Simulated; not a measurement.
The input:

```
crystal:
  lattice:
    - [0.0, 2.7362756103, 2.7362756103]
    - [2.7362756103, 0.0, 2.7362756103]
    - [2.7362756103, 2.7362756103, 0.0]
  atoms:
    - { symbol: Mg, position: [0.0, 0.0, 0.0] }
    - { symbol: Se, position: [0.5, 0.5, 0.5] }
kpoints:
  mp_grid: { grid: [6, 6, 6] }
  band_path:
    path:
      - [0.0, 0.0, 0.0]
      - [0.5, 0.0, 0.5]
      - [0.625, 0.25, 0.625]
      - [0.375, 0.375, 0.75]
      - [0.5, 0.5, 0.5]
      - [0.5, 0.25, 0.75]
      - [0.0, 0.5, 0.5]
    npoints: 1
hamiltonian:
  xc: hse06
scf:
  occupations: { method: fixed }
  n_extra_bands: 4
output:
  forces: true
  stress: true
  eigenvalues: true
```

Launched with:
```bash
dft run input.yaml --threads 4 --pin off --max-ram 4608MiB --backend cpu --events-out ev --progress --plain --runs-dir out
```

Predict the main features of the density of states.

There is a gap; over the k points computed it is 2.66 eV (indirect; the smallest direct gap is 3.53 eV). The upper group of valence states starts about 5.3 eV under the valence-band top, with a gap beneath it; it holds about 6 electrons a cell.

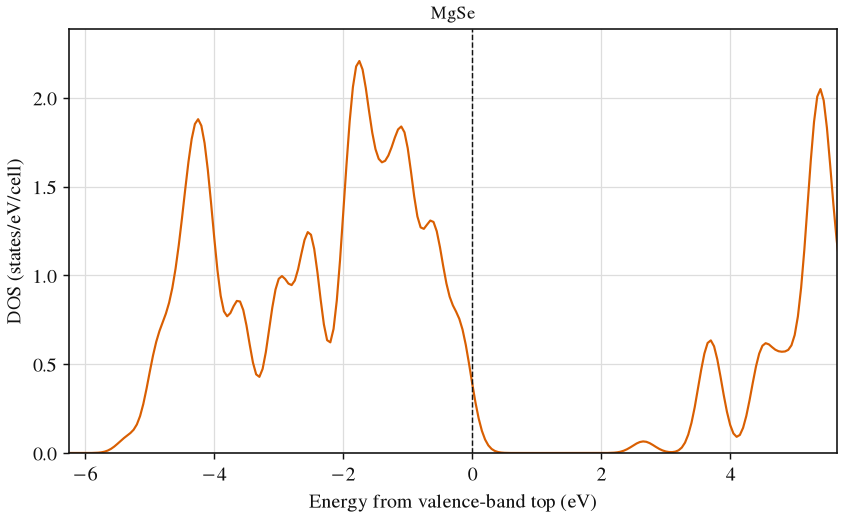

Density of states. Energies are counted from the top of the valence band. The curve is built from the levels of the k mesh with Gaussians 0.4 eV wide, which also blur the band edges.

Timing: a run of the HSE06 single point behind this (2 atoms in its input) took 49 s on 4 threads of Arm Neoverse N1, with a peak memory of 1.3 GiB. The host was shared, and the program was a development build.
